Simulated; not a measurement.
A series of calculations on GeSb₄Te₇

Part 1: Relaxation

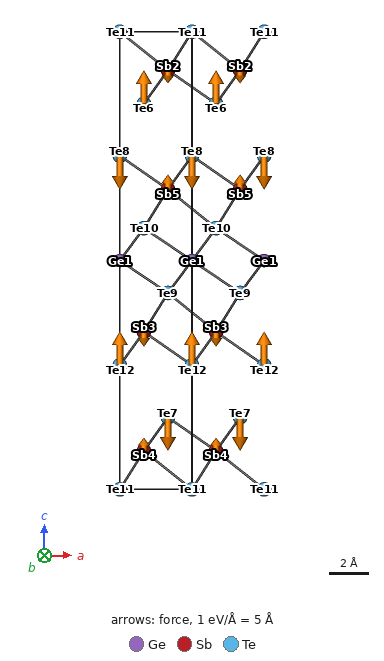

Starting geometry of crystalline GeSb4Te7 (set up in P-3m1) with the computed forces as orange arrows. Style: ball-and-stick. Shown: the cell of the calculation, repeated 2 × 1 × 1 with one cell outlined, along the b axis.

Case: equal strain along all axes, cell held, atoms relaxed: +2.0 %.

The calculation used DFT PBEsol, scalar-relativistic, plane waves, PAW. Set-up: plane-wave cutoff 420 eV; k-point mesh 12 × 12 × 2; occupations gaussian; smearing width 0.1 eV; no spin polarisation; atoms relaxed in a fixed cell; force threshold 0.008 eV/Å; at most 40 steps.

> What follows when this structure is relaxed?

It isn't relaxed: the largest force vector, on Te atoms, is 0.35 eV/Å. The final displacements follow the starting forces only in part (cosine between the two patterns 0.64). The largest moves, 0.14 Å, are those of Te8 and Te12. Te12 goes along +c. By element the largest moves are Te 0.14 Å, Sb 0.07 Å. Ge stays in place. The lattice vectors keep their values. Among the contacts that change: Sb2–Te6 3.055 → 3.018 Å, Sb2–Te11 3.208 → 3.179 Å, Sb3–Te9 3.220 → 3.193 Å, Ge1–Te10 3.021 → 3.004 Å. The space group stays P-3m1 (No. 164). The energy falls by 5.9 meV per atom in 3 accepted moves (4 points after the start). Largest force component: 0.35 eV/Å at the start, 0.003 eV/Å at the end. 1 step only repeated the SCF at the same geometry. Cost: 3 min on 2 threads of Intel(R) Xeon(R) Platinum 8488C (Sapphire Rapids) (shared host), peak memory 1.6 GiB.

Part 2: Relaxation

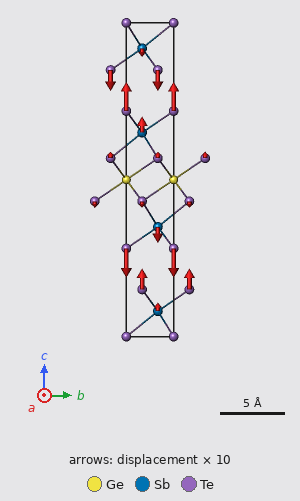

A relaxation of crystalline GeSb4Te7 (set up in P-3m1). The starting structure is drawn; red arrows show the displacements (the part carried along by the change of the cell is left out), magnified 10 times.

A ball-and-stick model of the cell of the calculation, seen along the a axis.

Method: DFT PBEsol, scalar-relativistic, plane waves, PAW. (plane-wave cutoff 420 eV; k-point mesh 12 × 12 × 2; occupations gaussian; smearing width 0.02 eV; no spin polarisation; cell and atoms relaxed; force threshold 0.005 eV/Å; at most 80 steps)

### Atoms of which element are displaced furthest, and by how much?

Tellurium: up to 0.23 Å, against 0.13 Å for antimony.

### What did the optimiser do to the structure, and how much energy did it gain?

The energy falls by 0.154 eV per cell of the calculation in 5 accepted moves (6 points after the start). The largest force component goes from 0.043 to 0.00056 eV/Å. The pressure goes from −1.61 to −0.01 GPa. At 1 point the geometry stayed and the basis and grid were re-selected for the new cell (energy shift of 4.7 meV per cell of the calculation at most each time). The largest moves relative to the cell, 0.23 Å, are those of Te atoms. By element the largest moves are Te 0.23 Å, Sb 0.13 Å. Ge stays in place. The volume changes by −6.7 %, with a = b 4.289 → 4.255 Å (−0.8 %), c 24.638 → 23.368 Å (−5.2 %). Near-neighbour distances that change, for instance: Sb–Te 3.182 → 3.145 Å, Ge–Te 2.998 → 2.962 Å, Sb–Te 3.190 → 3.157 Å, Sb–Te 3.006 → 2.995 Å. The space group stays P-3m1 (No. 164).

Part 3: A change

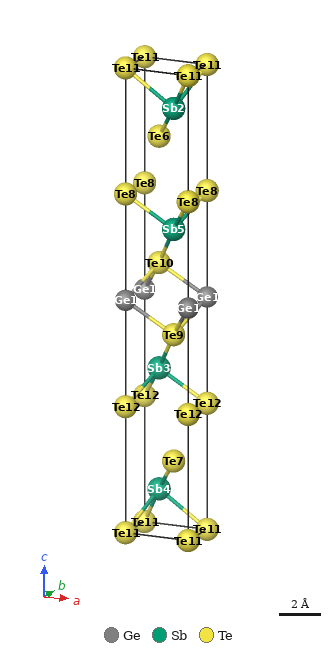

The starting point is crystalline GeSb$_{4}$Te$_{7}$ (set up in P-3m1). Style: ball-and-stick. Shown: the cell of the calculation, slightly off an axis.

Level of theory: DFT PBEsol, scalar-relativistic, plane waves, PAW. (plane-wave cutoff 420 eV; k-point mesh 12 × 12 × 2; occupations gaussian; smearing width 0.1 eV; no spin polarisation)

Now this is done to it. Equal strain along all axes, +4.0 %, is applied. The cell is then held and the atoms relaxed.

The input:
```yaml
crystal:
  lattice:
    - [4.4248261711, 0.0, 0.0]
    - [-2.2124130855, 3.8320118715, 0.0]
    - [0.0, 0.0, 24.3023265933]
  atoms:
    - { symbol: Ge, position: [0.0, 0.0, 0.5] }
    - { symbol: Sb, position: [0.6666666667, 0.3333333333, 0.917933168] }
    - { symbol: Sb, position: [0.3333333333, 0.6666666667, 0.3474205663] }
    - { symbol: Sb, position: [0.3333333333, 0.6666666667, 0.082066832] }
    - { symbol: Sb, position: [0.6666666667, 0.3333333333, 0.6525794337] }
    - { symbol: Te, position: [0.3333333333, 0.6666666667, 0.8473394959] }
    - { symbol: Te, position: [0.6666666667, 0.3333333333, 0.1526605041] }
    - { symbol: Te, position: [0.0, 0.0, 0.7229497848] }
    - { symbol: Te, position: [0.6666666667, 0.3333333333, 0.4304838257] }
    - { symbol: Te, position: [0.3333333333, 0.6666666667, 0.5695161743] }
    - { symbol: Te, position: [0.0, 0.0, 0.0] }
    - { symbol: Te, position: [0.0, 0.0, 0.2770502152] }
basis:
  ecutwfc: 420
kpoints:
  mp_grid: { grid: [12, 12, 2] }
hamiltonian:
  xc: pbesol
scf:
  occupations: { method: gaussian, width: 0.1 }
output:
  forces: true
  stress: true
  eigenvalues: true
relax:
  adjacent_minimum: "off"
  f_tol: 0.008
  max_steps: 40
```

Launched with:
```bash
dft run input.yaml --threads 2 --pin off --max-ram 5120MiB --backend cpu --events-out ev --progress --plain --runs-dir out
```

**What is the effect?**

The drawn cell changes as follows: a = b 4.255 → 4.425 Å (+4.0 %), c 23.368 → 24.302 Å (+4.0 %); the volume changes by +12.5 %. The largest moves relative to the cell, 0.34 Å, are those of Te8 and Te12. Te12 goes along +c. Largest moves by element: Te 0.34 Å, Sb 0.20 Å. Ge stays in place. Some distances before and after: Ge–Te 2.962 → 3.033 Å, Sb–Te 3.157 → 3.213 Å, Sb–Te 3.145 → 3.198 Å, Sb–Te 2.994 → 3.033 to 3.036 Å. The space group stays P-3m1 (No. 164). The energy rises by 40.7 meV per atom. Pressure: 0.0 GPa before, −2.8 GPa after. The principal stresses (compression positive) are −1.4 GPa along c and −3.4 GPa across it.

Drawn alike, the variant:

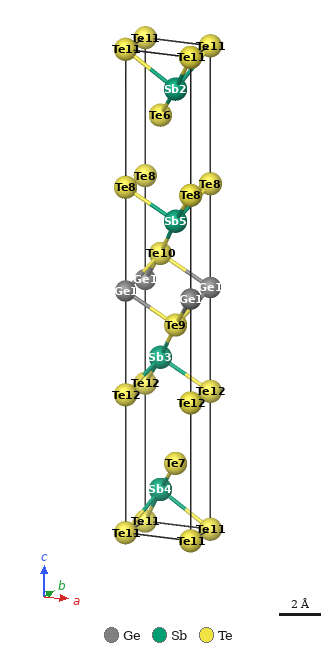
